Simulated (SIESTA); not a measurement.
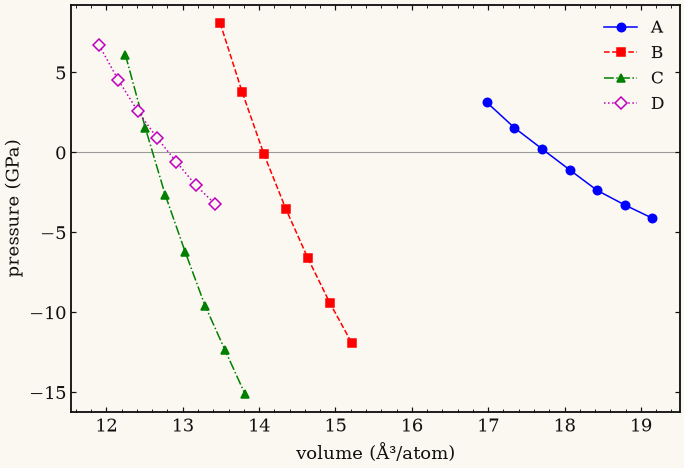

The figure shows the pressure against volume, with one curve for each compound, for CsCdF₃, HfPbO₃, KMgF₃ and NbAgO₃ (all in space group Pm-3m (No. 221)). The labels are replaced by letters.

Calculation (SIESTA 5.4.2): DFT in numerical atomic orbitals with pseudopotentials, no spin polarisation; energies at scaled volumes of the given cell, shape and fractions fixed, counted from the fit's minimum, third-order Birch-Murnaghan fit. Level: PBEsol.

- occupations: Fermi–Dirac
- smearing width: 0.05 eV
- potentials: PseudoDojo 0.4 standard, converted to PSML, two zetas on semicore shells

**Which letter stands for which compound?**

A: CsCdF3; B: HfPbO3; C: NbAgO3; D: KMgF3.

Caveats: mulliken charges of long orbitals; short basis over semicore shells (HfPbO3, NbAgO3); spin-orbit coupling left out, heavy elements (HfPbO3).

Run times: 4 timed runs behind this (PBEsol equation of state; inputs of 5 atoms) took 7.1 to 12 min of wall time each, on one thread of various Arm Neoverse and Intel Xeon processors. The hosts were shared with other jobs.
